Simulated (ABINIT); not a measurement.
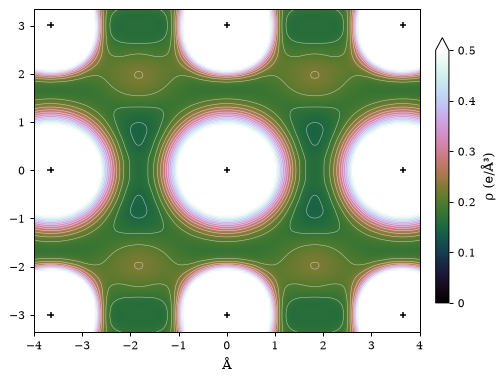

The valence electron density on a plane through atoms (crosses mark nuclei in the plane).

Method: Kohn-Sham DFT of a periodic cell, PBE, JTH PAW PBE v2.0 (ABINIT 10.8.3).

Candidates:
A. TiAs, a = 3.65 Å, b = 4.86 Å, c = 3.54 Å, α = 90.00°, β = 90.00°, γ = 90.00°. Space group Cmmm; a generated structure, not necessarily the stable one; computed pressure about 7 GPa in this cell.
B. Ge, a = 2.79 Å, b = 3.90 Å, c = 3.90 Å, α = 82.62°, β = 69.00°, γ = 69.00°. Space group P-1; a cell that goes back to a database of computed crystals (as listed there, or changed since), not necessarily the ambient phase; computed pressure about 3 GPa in this cell.
C. BaTiO₃, a = 5.65 Å, b = 5.65 Å, c = 6.96 Å, α = 90.00°, β = 90.00°, γ = 120.00°. Space group R3m; computed pressure about 6 GPa in this cell.

Question: Which candidate gave the map?

Answer: Candidate A: TiAs on the (011) plane of the conventional cell, which holds Ti and As.

Timing: 3 timed runs behind this (PBE single point; inputs of 2 to 5 atoms) needed 51 s to 14 min of wall time each, on one thread of Arm Neoverse V1 or Intel Xeon Platinum 8259CL (Skylake/Cascade Lake). Launch command: `abinit run.abi > log 2>&1`. The hosts were shared with other jobs, which can slow a run.
